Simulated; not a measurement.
**Band-structure calculation, with input and output: KTaO$_{3}$**

KTaO$_{3}$ (P4/mmm, 5 atoms in the cell), computed with DFT, LDA, all-electron LAPW, scalar-relativistic, no spin polarisation.

The structure derives from an entry of the Crystallography Open Database. It belongs to a series of runs on one base structure; here: equal xx and yy strain of +2 %.

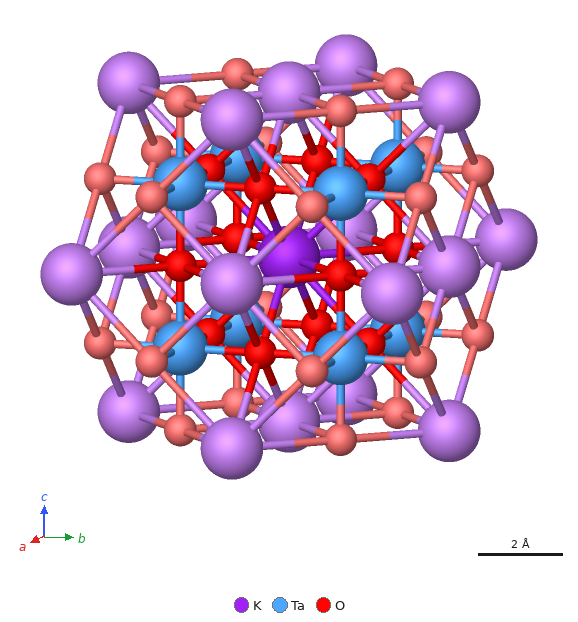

The structure (ball-and-stick view of the cell of the calculation, seen slightly off an axis; neighbours outside the cell are drawn fainter).

Key numbers

| quantity | value |
| --- | --- |
| outcome | converged |
| space group (tolerance 0.01 Å) | P4/mmm (123) |
| electrons in bands | 86 |
| free energy | −446777.7568 eV |
| Fermi energy | 10.724 eV |
| gap on the k-point mesh | 2.08 eV |
| pressure | −12.33 GPa |
| largest force (length of the vector) | under 0.001 eV/Å |
| hardware | 2 threads of Arm Neoverse V1, 112 GiB of memory available, shared host |
| wall time | 48 s (CPU time 95 s) |
| peak memory | 0.6 GiB |

Remarks

Spin–orbit coupling is left out, which matters for Ta. The cell is under a tension of 12.3 GPa at this level, so it is not at its volume of zero pressure.

The input
```yaml
crystal:
  lattice:
    - [4.068066, 0.0, 0.0]
    - [0.0, 4.068066, 0.0]
    - [0.0, 0.0, 3.9883]
  atoms:
    - { symbol: K, position: [0.5, 0.5, 0.5] }
    - { symbol: Ta, position: [0.0, 0.0, 0.0] }
    - { symbol: O, position: [0.5, 0.0, 0.0] }
    - { symbol: O, position: [0.0, 0.5, 0.0] }
    - { symbol: O, position: [0.0, 0.0, 0.5] }
kpoints:
  mp_grid: { grid: [5, 5, 5] }
  band_path:
    path:
      - [0.0, 0.0, 0.0]
      - [0.0, 0.5, 0.0]
      - [0.5, 0.5, 0.0]
      - [0.0, 0.0, 0.0]
      - [0.0, 0.0, 0.5]
      - [0.0, 0.5, 0.5]
      - [0.5, 0.5, 0.5]
      - [0.0, 0.0, 0.5]
      - [0.0, 0.5, 0.0]
    npoints: 5
scf:
  occupations: { method: fermi_dirac, width: 0.01 }
hamiltonian:
  xc: lda
  pseudopotentials: { kind: all_electron, lapw: { basis_error: 0.0005 } }
output:
  forces: true
  stress: true
  eigenvalues: true
```

Command:
```bash
dft run input.yaml --threads 2 --pin off --max-ram 8192MiB --backend cpu --events-out ev --progress --plain --runs-dir out
```

Output
```
LAPW: plane waves up to 11.490 Å⁻¹, error target 5.0e-4 eV per atom; small_component_spin mean_spin; O in spheres of 0.851 Å, 8 of its electrons in bands, Dirac shells []; K in spheres of 1.144 Å, 17 of its electrons in bands, Dirac shells []; Ta in spheres of 1.144 Å, 45 of its electrons in bands, Dirac shells [] (how accurate: hamiltonian.pseudopotentials.lapw.basis_error, Limitations)
Engine: dft, aarch64-unknown-linux-gnu
Pseudopotentials: kind: all_electron
Pseudopotential: K, LAPW, valence charge 17, lapw/all_electron/scalar/gaussian/K, Koelling and Harmon's equation, gaussian nucleus
Pseudopotential: Ta, LAPW, valence charge 45, lapw/all_electron/scalar/gaussian/Ta, Koelling and Harmon's equation, gaussian nucleus
Pseudopotential: O, LAPW, valence charge 8, lapw/all_electron/scalar/gaussian/O, Koelling and Harmon's equation, gaussian nucleus
Functional definition: SPW92
  exchange = slater_x
  correlation = pw_c
Crystal: 5 atoms, lattice volume = 66.003 Å³
Basis set: ecut = 502.9919096667882 eV, 1719 PW (Γ), exchange–correlation at level 2
Bands: 52, of which v1, the nominal top of the filled ones, is band 43 counted from 1 (42 counted from 0)
Symmetry: 16 space group operations
Space group: P4/mmm (ITA 123), of the structure as read, at distance tolerance 4.0e-5 Å
k-points: 18 of 125
Non-local potential: K, projectors of the file, none
Non-local potential: Ta, projectors of the file, none
Non-local potential: O, projectors of the file, none
Initial density: superposition of atomic densities (chi_scale 0.1, normalization cell, long waves kept (reshape's long-wave potential 0.00 eV rms))
Initial wavefunctions: plane waves of lowest kinetic energy (no species holds an atomic orbital)
Functional: x = slater, c = lda
iter 1 solved again at ethr=1.72e-2 eV; its pass at ethr=1.00e-1 eV (dr2=1.48e1 eV) is discarded
SCF iter   1: F=—  HF=-446783.944090 eV  |F-HF|=—  |Δ(HF+E_count)|=         —  Δρ=1.38e-1  dr2=1.47e1  ethr=1.72e-2  ⟨swp⟩=2.0  Hψ=5892  notcnv=0
preconditioner: auto → Resta (q_TF=auto, 2.851 Å⁻¹)  ε∞=3.3  [insulator: Δε(μ)=6.041 eV  Ē_g=21.870 eV  σ=0.010 eV  W_gap=1.00  n_scr=26 (ndim 8)  ℏωp=33.0 eV  f_vac=0.045  D(μ)=0.00/eV (n_scr^D=0)  ε∞_Penn≈3.3]
iter 2 solved again at ethr=4.43e-4 eV; its pass at ethr=1.71e-2 eV (dr2=3.81e-1 eV) is discarded
SCF iter   2: F=—  HF=-446778.653575 eV  |F-HF|=—  |Δ(HF+E_count)|=    5.29e0  Δρ=3.53e-2  dr2=3.81e-1  ethr=4.43e-4  ⟨swp⟩=2.2  Hψ=4823  notcnv=0
SCF iter   3: F=—  HF=-446777.931717 eV  |F-HF|=—  |Δ(HF+E_count)|=   7.22e-1  Δρ=2.82e-2  dr2=6.60e-1  ethr=4.43e-4  ⟨swp⟩=3.0  Hψ=3217  notcnv=0
SCF iter   4: F=—  HF=-446777.894329 eV  |F-HF|=—  |Δ(HF+E_count)|=         —  Δρ=1.00e-2  dr2=1.02e-1  ethr=4.43e-4  ⟨swp⟩=3.1  Hψ=2988  notcnv=0
the basis was enlarged: its passes take 277.1 KiB over the memory plan, 2 of 2 planned eigensolver slots
SCF iter   5: F=—  HF=-446777.781118 eV  |F-HF|=—  |Δ(HF+E_count)|=   1.13e-1  Δρ=8.14e-3  dr2=6.01e-2  ethr=1.19e-4  ⟨swp⟩=2.7  Hψ=2935  notcnv=0
SCF iter   6: F=—  HF=-446777.767132 eV  |F-HF|=—  |Δ(HF+E_count)|=   1.40e-2  Δρ=5.74e-3  dr2=3.05e-2  ethr=6.99e-5  ⟨swp⟩=3.0  Hψ=2919  notcnv=0
SCF iter   7: F=—  HF=-446777.758762 eV  |F-HF|=—  |Δ(HF+E_count)|=   8.37e-3  Δρ=2.48e-3  dr2=5.93e-3  ethr=3.54e-5  ⟨swp⟩=2.0  Hψ=2841  notcnv=0
SCF iter   8: F=—  HF=-446777.756947 eV  |F-HF|=—  |Δ(HF+E_count)|=   1.82e-3  Δρ=5.31e-4  dr2=2.62e-4  ethr=6.89e-6  ⟨swp⟩=2.0  Hψ=2924  notcnv=0
SCF iter   9: F=—  HF=-446777.756847 eV  |F-HF|=—  |Δ(HF+E_count)|=   9.94e-5  Δρ=9.07e-5  dr2=7.38e-6  ethr=3.04e-7  ⟨swp⟩=2.0  Hψ=2778  notcnv=0
SCF iter  10: F=—  HF=-446777.756846 eV  |F-HF|=—  |Δ(HF+E_count)|=   1.07e-6  Δρ=2.50e-5  dr2=4.96e-7  ethr=8.58e-9  ⟨swp⟩=2.0  Hψ=2772  notcnv=0
SCF iter  11: F=—  HF=-446777.756846 eV  |F-HF|=—  |Δ(HF+E_count)|=   1.53e-7  Δρ=1.52e-5  dr2=1.58e-7  ethr=5.77e-10  ⟨swp⟩=3.0  Hψ=2861  notcnv=0
SCF iter  12: F=-446777.756846 eV  HF=-446777.756846 eV  |F-HF|=1.80e-8  |Δ(HF+E_count)|=   7.94e-8  Δρ=3.88e-6  dr2=1.08e-8  ethr=1.83e-10  ⟨swp⟩=2.0  Hψ=2772  notcnv=0
SCF 1 converged in 12 iterations: F = -446777.756846 eV  dr2 = 1.08e-8
```

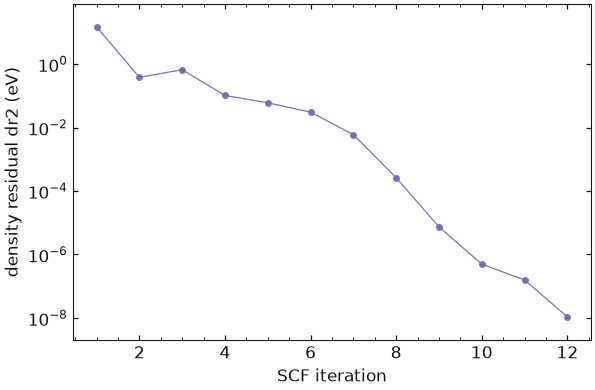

Convergence of the self-consistent field: density residual dr2 against the SCF iteration. The residual falls almost steadily, with no more than small rises.

```
NSCF: frozen V_eff on 41 k-points
SCF converged after 12 iterations
Free energy (F): -446777.756846 eV
Harris-Foulkes:  -446777.756846 eV  (|F-HF|=1.80e-8)
Internal energy: -446777.756846 eV  (E = F + TS)
E sigma→0 (E₀):  -446777.756846 eV
Fermi energy:    10.723979 eV
--- Per-component energies (eV) ---
  E_band       = -10939.544260
  E_kinetic    = 496055.733769
  E_xc         = -9898.607311
  E_electrostatic = -932934.883304  (all electrons and nuclei)
  E_smearing   = -0.000000  (= −TS)
  E_closure    = 0.000000  (closes the sum)
  E_atoms      = -446734.753233  (free atoms, spherical and without spin; not in F)
  Σ components = -446777.756846   (vs F -446777.756846, Δ=0.00e0)
  Basis errors (estimates in eV, not in F): energy 1.8e-4 per atom: plane waves 1.6e-4 (1.0e-4 summed), levels above the bands 0.0e0, relativity 1.1e-8, radial functions 1.5e-5, core shells 2.6e-12; eigenvalues (radial functions only) 1.5e-5; not estimated: angular momenta, meshes, grids; target (lapw.basis_error) 5.0e-4; muffin-tin radii O 0.851 Å, K 1.144 Å, Ta 1.144 Å
--- Forces (eV/Å), atoms counted from 1 ---
  atom   1  K     -0.00000000    -0.00000000     0.00000000
  atom   2  Ta    -0.00000000    -0.00000000     0.00000000
  atom   3  O      0.00000000    -0.00000000    -0.00000000
  atom   4  O      0.00000000     0.00000000     0.00000000
  atom   5  O      0.00000000     0.00000000     0.00000000
  max |Σ_I F_I| component: 3.93e-29 eV/Å
--- Stress (GPa, compression-positive) ---
      -14.421830       0.000000       0.000000
        0.000000     -14.421830       0.000000
        0.000000       0.000000      -8.133310
  P = ⅓ Tr σ = -12.3257 GPa (-123.257 kbar)
--- Band table (eV; the first three rows and the last of 18) ---
  k-point 0: bands = ["-523.2707", "-490.3854", "-490.3060", "-490.3060", "-384.2627", "-384.2627", "-384.2553", "-334.0048", "-261.7601", "-261.7601", "-261.7591", "-206.3640", "-206.3582", "-206.3582", "-206.3458", "-206.3378", "-57.8002", "-24.3300", "-24.2976", "-24.2976", "-17.1564", "-9.6646", "-9.6646", "-9.6637", "-9.6626", "-9.6538", "-9.6538", "-9.6538", "-7.3648", "-6.6750", "-6.5168", "-0.9150", "-0.9150", "-0.8851", "7.3093", "7.3093", "7.4016", "8.7301", "8.7301", "8.8468", "9.1542", "9.1542", "9.1712", "11.7525", "11.7789", "11.7789", "15.7772", "15.9943", "16.3663", "17.5187", "17.6212", "20.7164"]
  k-point 1: bands = ["-523.2707", "-490.3854", "-490.3060", "-490.3060", "-384.2627", "-384.2627", "-384.2553", "-334.0048", "-261.7601", "-261.7601", "-261.7591", "-206.3640", "-206.3582", "-206.3582", "-206.3458", "-206.3378", "-57.8000", "-24.3606", "-24.2964", "-24.2964", "-17.1472", "-9.6836", "-9.6645", "-9.6645", "-9.6638", "-9.6539", "-9.6527", "-9.6527", "-7.1899", "-6.5078", "-6.5020", "-0.9007", "-0.9007", "-0.8439", "6.3522", "7.2543", "7.2543", "8.1518", "8.1518", "8.4027", "8.6673", "9.0516", "9.0516", "11.8078", "12.8702", "12.8702", "16.0126", "16.3229", "17.6311", "18.1033", "18.1988", "20.4340"]
  k-point 2: bands = ["-523.2707", "-490.3854", "-490.3060", "-490.3060", "-384.2627", "-384.2627", "-384.2553", "-334.0048", "-261.7601", "-261.7601", "-261.7591", "-206.3640", "-206.3582", "-206.3582", "-206.3458", "-206.3378", "-57.7997", "-24.4094", "-24.2944", "-24.2944", "-17.1322", "-9.7099", "-9.6643", "-9.6643", "-9.6639", "-9.6541", "-9.6509", "-9.6509", "-7.1169", "-6.4932", "-5.9281", "-0.8774", "-0.8774", "-0.7759", "4.5417", "7.1240", "7.1240", "7.5536", "7.5536", "7.8186", "8.4003", "8.9739", "8.9739", "11.9009", "14.3974", "14.3974", "16.0341", "17.3331", "18.4176", "18.9394", "20.0063", "20.1230"]
  k-point 17: bands = ["-523.2707", "-490.3854", "-490.3060", "-490.3060", "-384.2627", "-384.2627", "-384.2553", "-334.0048", "-261.7601", "-261.7601", "-261.7591", "-206.3640", "-206.3582", "-206.3582", "-206.3458", "-206.3378", "-57.7990", "-24.4036", "-24.3523", "-24.3522", "-17.1082", "-9.7085", "-9.6986", "-9.6982", "-9.6641", "-9.6512", "-9.6512", "-9.6510", "-5.9570", "-5.8221", "-5.7742", "-1.1064", "-1.0980", "-1.0295", "4.5266", "4.7969", "4.9428", "5.9108", "6.0252", "6.2002", "9.5720", "9.5828", "9.6757", "15.3766", "15.5230", "15.5650", "18.7115", "18.7936", "18.8264", "20.4551", "21.0401", "21.2273"]
```

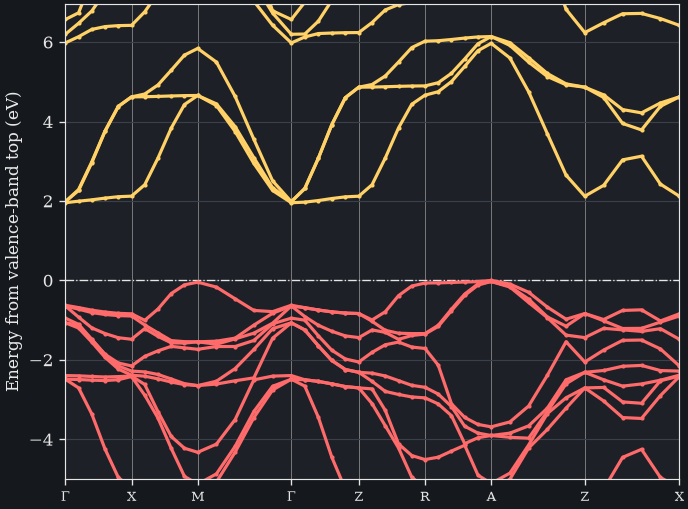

Band structure along Γ–X–M–Γ–Z–R–A–Z–X, with energies from the valence-band top. There is a gap of 1.96 eV on this path, indirect, from A to Γ.
